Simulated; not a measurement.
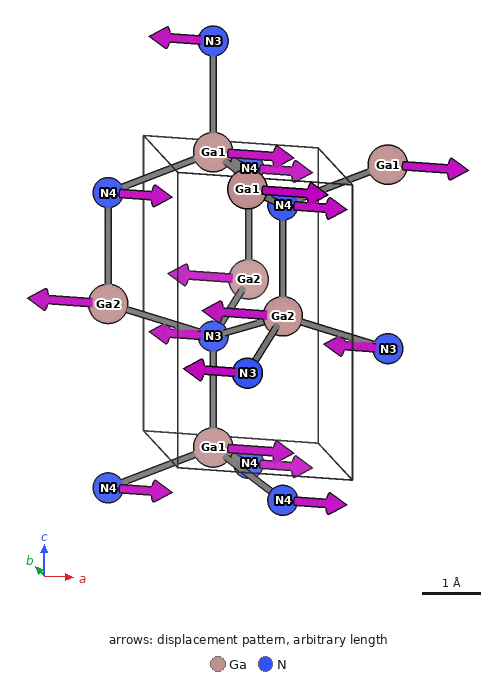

The lowest optical mode of solid GaN, space group P6₃mc (No. 186), at the zone centre. The purple arrows are the displacements of the atoms (eigenvector over the root of the mass), of arbitrary overall length and sign. A ball-and-stick model of the cell of the calculation, seen slightly off an axis.

Level of theory: DFT PBE, scalar-relativistic, plane waves, PAW.

Input
```yaml
crystal:
  lattice:
    - [3.2184275448, 0.0, 0.0]
    - [-1.6092137724, 2.7872400141, 0.0]
    - [0.0, 0.0, 5.2430821301]
  atoms:
    - { symbol: Ga, position: [0.3333333333, 0.6666666667, 0.9991245061] }
    - { symbol: Ga, position: [0.6666666667, 0.3333333333, 0.4991245061] }
    - { symbol: "N", position: [0.3333333333, 0.6666666667, 0.3758754939] }
    - { symbol: "N", position: [0.6666666667, 0.3333333333, 0.8758754939] }
basis:
  ecutwfc: 420
kpoints:
  mp_grid: { grid: [12, 12, 6] }
hamiltonian:
  xc: pbe
scf:
  occupations: { method: fixed }
output:
  eigenvalues: true
phonons:
  method: dfpt
  dielectric: true
  rigid_motions: translations
  eigenvectors: true
  qmesh: [3, 3, 1]
  temperatures: { t_max: 1000, t_step: 100 }
  qpath:
    path:
      - [[0.0, 0.0, 0.0], [0.5, 0.0, 0.0], [0.33333333, 0.33333333, 0.0], [0.0, 0.0, 0.0], [0.0, 0.0, 0.5], [0.5, 0.0, 0.5], [0.33333333, 0.33333333, 0.5], [0.0, 0.0, 0.5]]
      - [[0.5, 0.0, 0.5], [0.5, 0.0, 0.0]]
      - [[0.33333333, 0.33333333, 0.5], [0.33333333, 0.33333333, 0.0]]
    npoints: 8
```

Run as
```bash
dft run input.yaml --threads 1 --pin off --max-ram 2560MiB --backend cpu --events-out ev --progress --plain --runs-dir out
```

Frequencies are those without the non-analytic (LO–TO) term.

Is the structure stable against all modes at this point?

Answer. Yes: this softest mode has a real frequency, and so have all others here. That speaks for this wave vector alone: the rest of the zone isn't judged here. This is the E₂ mode (doubly degenerate; one member of the set is drawn) at 136 cm⁻¹, the lowest optical level, Raman-active by symmetry. All motion is along a; atoms of one kind move against one another, with no net shift of any sublattice; it mainly bends the Ga–N bonds; the kinetic energy is shared as Ga 89 %, N 11 %.

The PBE phonon run behind this took 17 min of wall time on one thread of Intel Xeon Platinum 8259CL (Skylake/Cascade Lake), with a peak memory of 1.5 GiB. The host was shared with other jobs. The program was a development build.
